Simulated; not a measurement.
# GaP: single-point calculation

System: GaP (F-43m, 32 atoms in the cell).
Method: DFT PBEsol, scalar-relativistic, plane waves, PAW, no spin polarisation.

The structure derives from a Materials Project entry. It belongs to a series of runs on one base structure; here: the perfect crystal in a cell of 32 atoms.

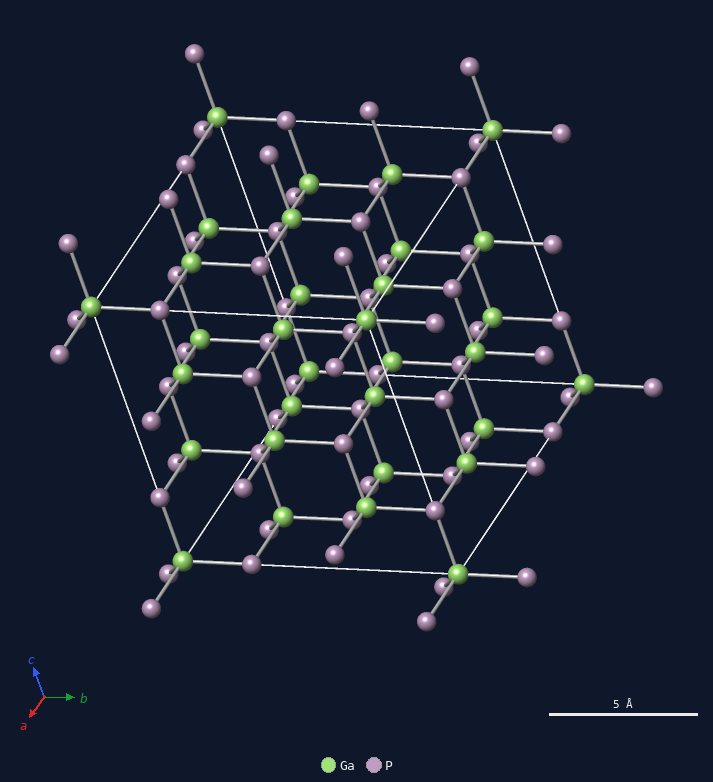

The input geometry (ball-and-stick view of the cell of the calculation, seen at an oblique angle; bonded neighbours outside the cell are drawn too). An atom can appear more than once, as a periodic image.

**Results in brief**

```tsv
quantity	value
outcome	converged
space group (tolerance 0.01 Å)	F-43m (216)
electrons treated	288
free energy	−71744.8841 eV
Fermi energy	7.502 eV
gap on the k-point mesh	2.18 eV
pressure	0.04 GPa
largest force (length of the vector)	under 0.001 eV/Å
hardware	8 threads of AMD EPYC (Zen 3), 24 GiB of memory available, shared host
wall time	5.8 s (CPU time 40 s)
peak memory	1.5 GiB
```

**Input**
```yaml
crystal:
  lattice:
    - [-5.4384489115, 5.4384489115, -5.4384489115]
    - [-5.4384489115, -5.4384489115, 5.4384489115]
    - [5.4384489115, 5.4384489115, 5.4384489115]
  atoms:
    - { symbol: Ga, position: [0.25, 0.25, 0.5] }
    - { symbol: Ga, position: [0.0, 0.5, 0.5] }
    - { symbol: Ga, position: [0.0, 0.25, 0.75] }
    - { symbol: Ga, position: [0.75, 0.75, 0.5] }
    - { symbol: Ga, position: [0.75, 0.5, 0.75] }
    - { symbol: Ga, position: [0.75, 0.25, 0.0] }
    - { symbol: Ga, position: [0.5, 0.0, 0.5] }
    - { symbol: Ga, position: [0.5, 0.75, 0.75] }
    - { symbol: Ga, position: [0.5, 0.5, 0.0] }
    - { symbol: Ga, position: [0.5, 0.25, 0.25] }
    - { symbol: Ga, position: [0.25, 0.0, 0.75] }
    - { symbol: Ga, position: [0.25, 0.75, 0.0] }
    - { symbol: Ga, position: [0.25, 0.5, 0.25] }
    - { symbol: Ga, position: [0.0, 0.0, 0.0] }
    - { symbol: Ga, position: [0.0, 0.75, 0.25] }
    - { symbol: Ga, position: [0.75, 0.0, 0.25] }
    - { symbol: P, position: [0.0, 0.0, 0.25] }
    - { symbol: P, position: [0.75, 0.25, 0.25] }
    - { symbol: P, position: [0.75, 0.0, 0.5] }
    - { symbol: P, position: [0.5, 0.5, 0.25] }
    - { symbol: P, position: [0.5, 0.25, 0.5] }
    - { symbol: P, position: [0.5, 0.0, 0.75] }
    - { symbol: P, position: [0.25, 0.75, 0.25] }
    - { symbol: P, position: [0.25, 0.5, 0.5] }
    - { symbol: P, position: [0.25, 0.25, 0.75] }
    - { symbol: P, position: [0.25, 0.0, 0.0] }
    - { symbol: P, position: [0.0, 0.75, 0.5] }
    - { symbol: P, position: [0.0, 0.5, 0.75] }
    - { symbol: P, position: [0.0, 0.25, 0.0] }
    - { symbol: P, position: [0.75, 0.75, 0.75] }
    - { symbol: P, position: [0.75, 0.5, 0.0] }
    - { symbol: P, position: [0.5, 0.75, 0.0] }
basis:
  ecutwfc: 420
  xc_grid: 2
kpoints:
  mp_grid: { grid: [2, 2, 2], shift: [0.5, 0.5, 0.5] }
hamiltonian:
  xc: pbesol
scf:
  occupations: { method: gaussian, width: 0.02 }
output:
  forces: true
  stress: true
  eigenvalues: true
  write_density: true
  write_potential: true
  elf: true
  volumetric_format: npy
```

Command:
```bash
dft run input.yaml --threads 8 --pin off --max-ram 16384MiB --backend cpu --events-out ev --progress --plain --runs-dir out
```

**What the program printed**
```
Engine: dft, x86_64-unknown-linux-gnu
Pseudopotentials: kind: paw
Pseudopotential: Ga, paw, valence charge 13, recommended cutoff 420 eV (normal), Ga.paw
Pseudopotential: P, paw, valence charge 5, recommended cutoff 420 eV (normal), P.paw
Functional definition: PBEsol
  exchange = pbesol_x
  correlation = pbesol_c
Crystal: 32 atoms, lattice volume = 643.406 Å³
Basis set: ecut = 420 eV, 12623 PW (Γ), exchange–correlation on 128×128×128 points (8 copies of the dense FFT grid, shifted against one another)
Bands: 176, of which v1, the nominal top of the filled ones, is band 144 counted from 1 (143 counted from 0)
Symmetry: 384 space group operations
Space group: F-43m (ITA 216), of the structure as read, at distance tolerance 8.6e-5 Å
k-points: 2 of 8 (time reversal used)
Non-local potential: Ga, projectors of the file, l = 0: 2, l = 1: 2, l = 2: 3, l = 3: 1
Non-local potential: P, projectors of the file, l = 0: 2, l = 1: 2, l = 2: 2
PAW form: soft (Blöchl's): semilocal exchange-correlation on the pseudo side does not see the compensation charge
PAW frozen core: Ga, regenerated for the run's functional, and the local potential with it (the file was generated under x = pbe(κ = 0.804, μ = 0.2195149727645171), c = pbe(β = 0.06672455060314922))
PAW frozen core: P, regenerated for the run's functional, and the local potential with it (the file was generated under x = pbe(κ = 0.804, μ = 0.2195149727645171), c = pbe(β = 0.06672455060314922))
PAW one-centre angular grid: Ga, 590 points (default); XC on 64 Gauss nodes
PAW one-centre angular grid: P, 110 points (default); XC on 64 Gauss nodes
Initial density: superposition of atomic densities (neutral atoms: chi_scale 0, normalization atom), corrected by the library's trained network
Initial wavefunctions: pseudopotential atomic-orbital guess
Functional: x = pbesol(κ = 0.804, μ = 0.12345679012345678), c = pbesol(β = 0.046)
SCF iter   1: F=—  HF=-71744.956935 eV  |F-HF|=—  |Δ(HF+E_count)|=         —  Δρ=4.77e-3  dr2=2.12e-1  ethr=1.77e-3  ⟨swp⟩=8.5  Hψ=1667  notcnv=0
preconditioner: auto → Resta (q_TF=auto, 2.386 Å⁻¹)  ε∞=4.2  [insulator: Δε(μ)=2.130 eV  Ē_g=13.873 eV  σ=0.020 eV  W_gap=1.00  n_scr=140 (ndim 8)  ℏωp=24.8 eV  f_vac=0.012  D(μ)=0.00/eV (n_scr^D=0)  ε∞_Penn≈4.2]
SCF iter   2: F=—  HF=-71744.891327 eV  |F-HF|=—  |Δ(HF+E_count)|=   6.56e-2  Δρ=2.13e-3  dr2=4.57e-2  ethr=7.37e-5  ⟨swp⟩=2.5  Hψ=639  notcnv=0  defer=40
SCF iter   3: F=—  HF=-71744.882911 eV  |F-HF|=—  |Δ(HF+E_count)|=   8.42e-3  Δρ=4.75e-4  dr2=2.19e-3  ethr=1.59e-5  ⟨swp⟩=2.0  Hψ=464  notcnv=0  defer=40
SCF iter   4: F=—  HF=-71744.883843 eV  |F-HF|=—  |Δ(HF+E_count)|=   9.32e-4  Δρ=9.35e-5  dr2=8.25e-5  ethr=7.59e-7  ⟨swp⟩=2.0  Hψ=440  notcnv=0  defer=40
SCF iter   5: F=—  HF=-71744.884115 eV  |F-HF|=—  |Δ(HF+E_count)|=   2.72e-4  Δρ=2.31e-5  dr2=3.40e-6  ethr=2.87e-8  ⟨swp⟩=2.0  Hψ=520  notcnv=0  defer=40
SCF iter   6: F=—  HF=-71744.884118 eV  |F-HF|=—  |Δ(HF+E_count)|=   3.20e-6  Δρ=1.03e-5  dr2=4.73e-7  ethr=1.18e-9  ⟨swp⟩=3.0  Hψ=643  notcnv=0  defer=40
SCF iter   7: F=-71744.884118 eV  HF=-71744.884118 eV  |F-HF|=2.44e-8  |Δ(HF+E_count)|=   4.52e-7  Δρ=2.17e-6  dr2=2.95e-8  ethr=3.47e-11  ⟨swp⟩=17.0  Hψ=3104  notcnv=0
SCF 1 converged in 7 iterations: F = -71744.884118 eV  dr2 = 2.95e-8
  greatest PAW one-centre occupation: 0.994 electrons in one spin orbital (limit 2), on the Ga atom at site 15 (counted from 0), in its partial waves of l = 2
SCF converged after 7 iterations
Free energy (F): -71744.884118 eV
Harris-Foulkes:  -71744.884118 eV  (|F-HF|=2.44e-8)
Internal energy: -71744.884118 eV  (E = F + TS)
E sigma→0 (E₀):  -71744.884118 eV
Fermi energy:    7.501880 eV
--- Per-component energies (eV) ---
  E_band       = -945.191369
  E_kinetic    = 2980.846622
  E_local      = -35157.211364  (includes V_loc(G=0)·N_el)
  E_nonlocal   = 7361.557369
  E_hartree    = 16238.565396
  E_xc         = -2076.215852
  E_vxc        = -1906.082186  (∫ρ·V_xc dr)
  E_paw        = -40058.111594  (= ΣΔE_a)
  E_vpaw       = -6701.426657  (= ΣTr[D̂ρ^β])
  E_aug_tail   = -0.001623  (compensation charges beyond the density's cutoff)
  E_ewald      = -21048.858254
  E_core_change = 14.545182  (= ΣΔE_core)
  E_smearing   = -0.000000  (= −TS)
  E_closure    = -0.000000  (closes the sum)
  Σ components = -71744.884118   (vs F -71744.884118, Δ=0.00e0)
--- Forces (eV/Å), atoms counted from 1 ---
  atom   1  Ga     0.00000000    -0.00000000     0.00000000
  atom   2  Ga     0.00000000     0.00000000    -0.00000000
  atom   3  Ga     0.00000000     0.00000000     0.00000000
  atom   4  Ga     0.00000000     0.00000000    -0.00000000
  atom   5  Ga     0.00000000     0.00000000     0.00000000
  atom   6  Ga     0.00000000     0.00000000     0.00000000
  atom   7  Ga     0.00000000     0.00000000     0.00000000
  atom   8  Ga     0.00000000     0.00000000     0.00000000
  atom   9  Ga     0.00000000     0.00000000     0.00000000
  atom  10  Ga     0.00000000     0.00000000     0.00000000
  atom  11  Ga     0.00000000     0.00000000     0.00000000
  atom  12  Ga     0.00000000    -0.00000000     0.00000000
  atom  13  Ga     0.00000000     0.00000000     0.00000000
  atom  14  Ga     0.00000000     0.00000000     0.00000000
  atom  15  Ga     0.00000000     0.00000000     0.00000000
  atom  16  Ga     0.00000000    -0.00000000    -0.00000000
  atom  17  P      0.00000000     0.00000000    -0.00000000
  atom  18  P      0.00000000    -0.00000000    -0.00000000
  atom  19  P      0.00000000    -0.00000000    -0.00000000
  atom  20  P      0.00000000    -0.00000000     0.00000000
  atom  21  P      0.00000000    -0.00000000     0.00000000
  atom  22  P      0.00000000    -0.00000000     0.00000000
  atom  23  P      0.00000000     0.00000000    -0.00000000
  atom  24  P      0.00000000    -0.00000000     0.00000000
  atom  25  P      0.00000000     0.00000000     0.00000000
  atom  26  P      0.00000000     0.00000000    -0.00000000
  atom  27  P      0.00000000     0.00000000    -0.00000000
  atom  28  P      0.00000000     0.00000000     0.00000000
  atom  29  P      0.00000000     0.00000000    -0.00000000
  atom  30  P      0.00000000    -0.00000000     0.00000000
  atom  31  P      0.00000000    -0.00000000     0.00000000
  atom  32  P      0.00000000    -0.00000000     0.00000000
  max |Σ_I F_I| component: 9.41e-26 eV/Å
--- Stress (GPa, compression-positive) ---
        0.037809       0.000000       0.000000
        0.000000       0.037809      -0.000000
        0.000000       0.000000       0.037809
  P = ⅓ Tr σ = 0.0378 GPa (0.378 kbar)
--- Band table (eV) ---
  k-point 0: bands = ["-7.5809", "-7.5809", "-7.5809", "-7.5809", "-7.5809", "-7.5809", "-7.5809", "-7.5809", "-7.5809", "-7.5809", "-7.5809", "-7.5809", "-7.5309", "-7.5309", "-7.5309", "-7.5309", "-7.4703", "-7.4703", "-7.4703", "-7.4703", "-7.4703", "-7.4703", "-7.4703", "-7.4703", "-7.4457", "-7.4457", "-7.4457", "-7.4457", "-7.4457", "-7.4457", "-7.4457", "-7.4457", "-7.4457", "-7.4457", "-7.4457", "-7.4457", "-7.4374", "-7.4374", "-7.4374", "-7.4374",
      "-7.4374", "-7.4374", "-7.4374", "-7.4374", "-7.4374", "-7.4374", "-7.4374", "-7.4374", "-7.3989", "-7.3989", "-7.3989", "-7.3989", "-7.3989", "-7.3989", "-7.3989", "-7.3989", "-7.3989", "-7.3989", "-7.3989", "-7.3989", "-7.3822", "-7.3822", "-7.3822", "-7.3822", "-7.3822", "-7.3822", "-7.3822", "-7.3822", "-7.3704", "-7.3704", "-7.3704", "-7.3704", "-7.3704", "-7.3704", "-7.3704", "-7.3704", "-7.3704", "-7.3704", "-7.3704", "-7.3704",
      "-4.7034", "-4.7034", "-4.7034", "-4.7034", "-3.0578", "-3.0578", "-3.0578", "-3.0578", "-3.0578", "-3.0578", "-3.0578", "-3.0578", "-3.0578", "-3.0578", "-3.0578", "-3.0578", "0.8797", "0.8797", "0.8797", "0.8797", "0.8797", "0.8797", "0.8797", "0.8797", "0.8797", "0.8797", "0.8797", "0.8797", "3.1520", "3.1520", "3.1520", "3.1520", "3.7707", "3.7707", "3.7707", "3.7707", "3.7707", "3.7707", "3.7707", "3.7707",
      "3.7707", "3.7707", "3.7707", "3.7707", "5.0071", "5.0071", "5.0071", "5.0071", "5.0071", "5.0071", "5.0071", "5.0071", "5.0071", "5.0071", "5.0071", "5.0071", "6.4028", "6.4028", "6.4028", "6.4028", "6.4028", "6.4028", "6.4028", "6.4028", "9.1742", "9.1742", "9.1742", "9.1742", "9.4290", "9.4290", "9.4290", "9.4290", "9.4290", "9.4290", "9.4290", "9.4290", "9.4290", "9.4290", "9.4290", "9.4290",
      "11.7579", "11.7579", "11.7579", "11.7579", "11.7579", "11.7579", "11.7579", "11.7579", "11.9473", "11.9473", "11.9473", "11.9473", "11.9473", "11.9473", "11.9473", "11.9473"]
  k-point 1: bands = ["-7.5968", "-7.5968", "-7.5921", "-7.5793", "-7.5793", "-7.5793", "-7.5793", "-7.5667", "-7.5667", "-7.5667", "-7.5667", "-7.5544", "-7.5544", "-7.5544", "-7.5544", "-7.5088", "-7.4761", "-7.4761", "-7.4581", "-7.4581", "-7.4581", "-7.4581", "-7.4581", "-7.4581", "-7.4581", "-7.4581", "-7.4557", "-7.4557", "-7.4557", "-7.4557", "-7.4540", "-7.4540", "-7.4540", "-7.4540", "-7.4503", "-7.4503", "-7.4503", "-7.4503", "-7.4324", "-7.4324",
      "-7.4324", "-7.4324", "-7.4313", "-7.4313", "-7.4285", "-7.4285", "-7.4235", "-7.4235", "-7.4147", "-7.4092", "-7.4092", "-7.3948", "-7.3948", "-7.3948", "-7.3948", "-7.3945", "-7.3945", "-7.3945", "-7.3945", "-7.3877", "-7.3801", "-7.3801", "-7.3801", "-7.3801", "-7.3801", "-7.3786", "-7.3786", "-7.3786", "-7.3786", "-7.3766", "-7.3766", "-7.3766", "-7.3766", "-7.3741", "-7.3741", "-7.3741", "-7.3741", "-7.3664", "-7.3664", "-7.3643",
      "-5.2175", "-4.2081", "-4.2081", "-4.2081", "-4.2081", "-3.4859", "-3.4859", "-3.4859", "-3.4859", "-3.2937", "-2.7850", "-2.7850", "-2.7850", "-2.7850", "-2.4153", "-2.4153", "0.3432", "0.3432", "0.7906", "0.7906", "0.7906", "0.7906", "0.8559", "0.8559", "0.8559", "0.8559", "1.3722", "2.6893", "2.6893", "2.6893", "2.6893", "3.1194", "3.1194", "3.1194", "3.1194", "3.8456", "3.8456", "3.9159", "3.9159", "4.6091",
      "4.6091", "4.6221", "4.6221", "4.6221", "4.6221", "4.7066", "4.7066", "4.7066", "4.7066", "4.7648", "4.7648", "4.7648", "4.7648", "5.5151", "5.7817", "5.7817", "5.7817", "5.7817", "5.8963", "5.8963", "5.8963", "5.8963", "6.4139", "6.4139", "8.5897", "9.4786", "9.6793", "9.6793", "9.6793", "9.6793", "9.7199", "9.7199", "9.9337", "9.9337", "10.0195", "10.3036", "10.3036", "10.3036", "10.3036", "10.5011",
      "10.6199", "10.6199", "10.6199", "10.6199", "11.1094", "11.1094", "11.1094", "11.1094", "11.6504", "11.6504", "11.6504", "11.6504", "11.8562", "11.8562", "12.1723", "12.1723"]
```

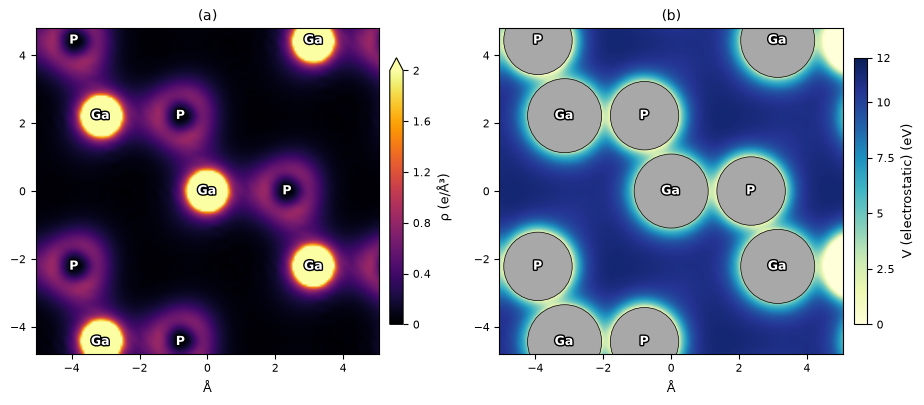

(a) valence charge density (pseudo); (b) electrostatic potential (local pseudopotential plus Hartree) felt by an electron on the (100) plane of the calculation cell. Grey discs, where drawn, cover atomic cores. The section cuts through Ga and P sites. Ga–P (2.35 Å): the density is about 0.53 e/Å³ at the midpoint. The density dies away to nearly zero in the voids. Outside the cores the potential energy rises away from the atoms and is highest about 2.3 Å from the nearest atoms; outside the discs it spans about 11 eV, and its zero is arbitrary. The fields are those of the smooth PAW valence density.

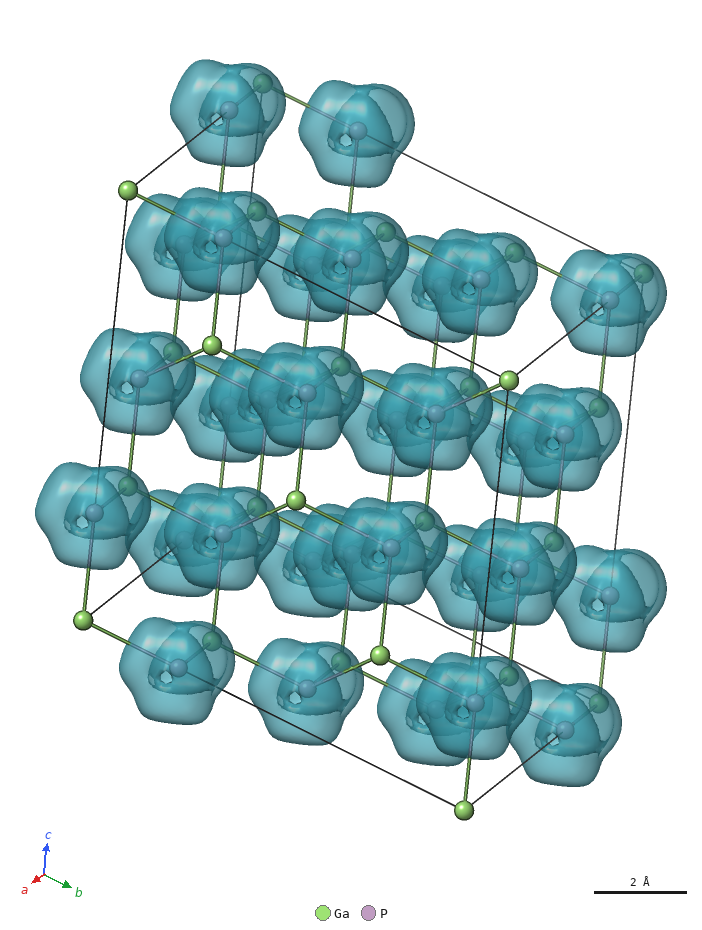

Isosurface of the ELF at 0.7 (cyan), seen slightly off an axis. Only the valence region is drawn (cores and ρ < 0.01 e/Å³ removed). Sticks mark near contacts. The outline is the calculation cell. Values along some short contacts: Ga–P (2.35 Å): the ELF is about 0.75 at the midpoint.

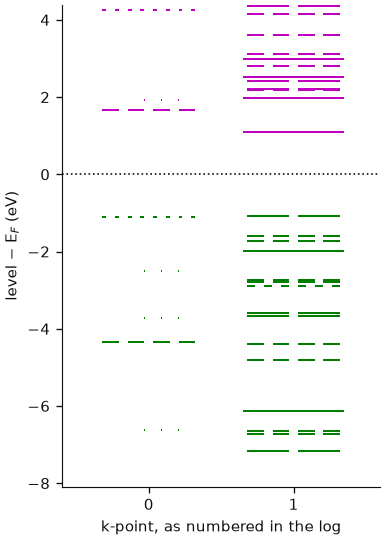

Kohn–Sham levels near the Fermi level (dotted) at the few k-points that the log prints; levels within 0.02 eV of each other stand side by side. Among these points the highest filled and lowest empty levels are 2.18 eV apart, which is the gap on the mesh.
